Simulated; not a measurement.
Sr$_{2}$TiO$_{4}$ (I4/mmm, No. 139): the input geometry of a calculation.

```
Sr Ti O
1.0
     3.88400    0.00000    0.00000
     0.00000    3.88400    0.00000
     0.00000    0.00000   12.60000
Sr Ti O
4 2 8
Direct
  0.00000 0.00000 0.35500
  0.50000 0.50000 0.14500
  0.50000 0.50000 0.85500
  0.00000 0.00000 0.64500
  0.00000 0.00000 0.00000
  0.50000 0.50000 0.50000
  0.00000 0.50000 0.00000
  0.50000 0.00000 0.00000
  0.00000 0.00000 0.15200
  0.50000 0.50000 0.34800
  0.50000 0.00000 0.50000
  0.00000 0.50000 0.50000
  0.50000 0.50000 0.65200
  0.00000 0.00000 0.84800
```

Q: What will a HAADF-like image along [110] show? Simulated incoherent Z contrast: every atom adds Z^1.7 spread by a probe of 0.85 Å full width; channelling and multiple scattering are left out.

A: The columns repeat on a rectangular net of 2.75 × 6.30 Å (plane group p2mm). The brightest columns hold 1 Sr + 1 O per repeat; in falling brightness follow 1 Ti (about 35 %), 2 O (about 15 %). Brightness is counted from the darkest point of the image. The closest visible columns (Ti and O) are 1.37 Å apart in projection. Along the beam the structure repeats every 5.49 Å (by the cell; the image doesn't show it).

| column | atoms along the beam per repeat | peak brightness |
| --- | --- | --- |
| Sr + O | 1 Sr, 1 O | 100 % |
| Ti | 1 Ti | 35 % |
| O | 2 O | 15 % |

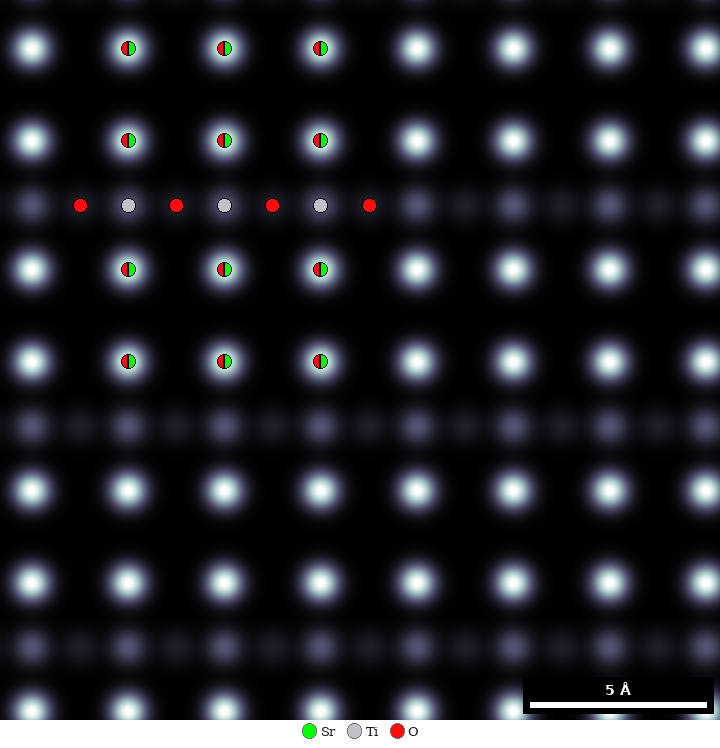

The simulated image, with the columns of the model marked in one corner.

Run time: the calculation behind this (7 atoms in its input) took 22 s of wall time on 2 threads (processor not recorded). Launch command: `dft run input.yaml --threads 2 --pin off --max-ram 5120MiB --backend cpu --events-out ev --progress --plain --runs-dir out`. The program was a development build.
